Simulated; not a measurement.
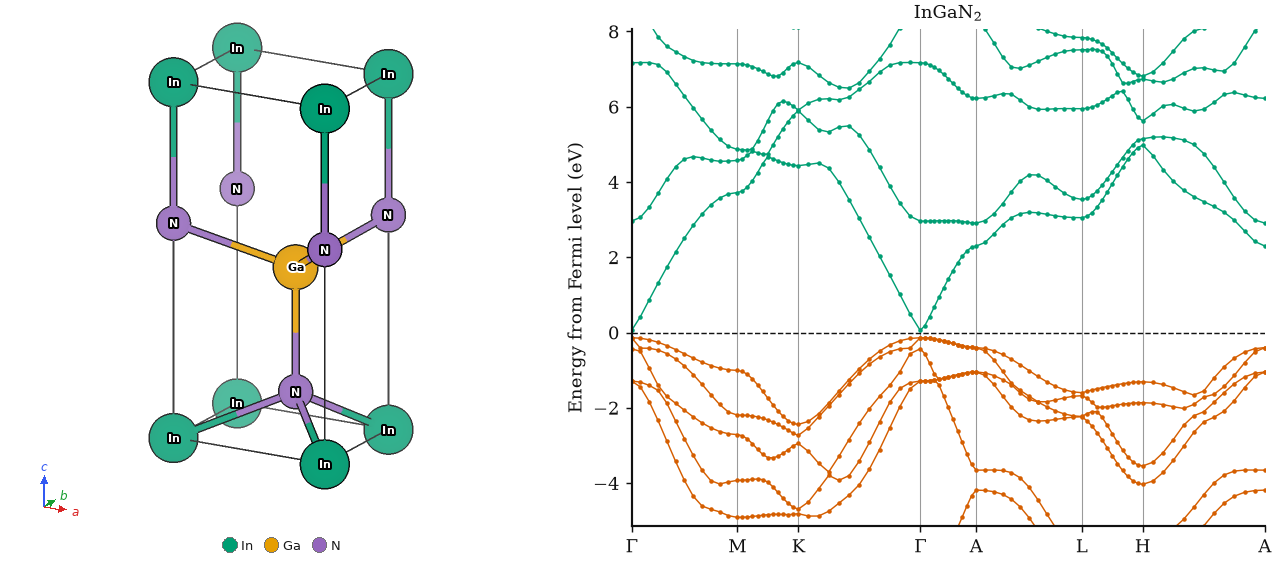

Band structure, beside the structure. Energies are counted from the Fermi level. The path runs straight from each named point to the next.

Structure: InGaN$_{2}$, space group P3m1 (No. 156), 4 atoms in the cell; a = 3.399 Å, c = 5.552 Å (hexagonal axes).

PBEsol, all-electron LAPW, no spin polarisation, no spin-orbit coupling, 9×9×5 k mesh, Fermi-Dirac smearing of 0.05 eV.

**Metal, semiconductor or insulator, and what is the gap?**

The material is gapped. The gap along this path is 0.19 eV and direct: both edges lie at Γ.

**How much do the top valence band and the lowest conduction band disperse along the path?**

The top valence band spans 2.3 eV and the lowest conduction band 4.9 eV.

**How many bands meet at the valence-band top?**

Two bands meet at the valence-band top at Γ: it is doubly degenerate (spin aside).

**What are the direct gaps at Γ, M and A?**

The direct gaps are 0.19 eV at Γ, 4.73 eV at M and 2.70 eV at A.

LDA, GGA and most meta-GGA functionals understate gaps. The cell is at −5 GPa in this functional. The cell comes from a database of computed structures, and whether it is the stable form of this composition wasn't checked.

Run time: the PBEsol band structure behind this (4 atoms in its input) needed 38 s of wall time on 2 threads of AMD EPYC 7R43 (Zen 3), with a peak memory of 0.55 GiB. The command was `dft run input.yaml --threads 2 --pin off --max-ram 8192MiB --backend cpu --events-out ev --progress --plain --runs-dir out`. The host was shared, so the time is rough. The program was a development build.
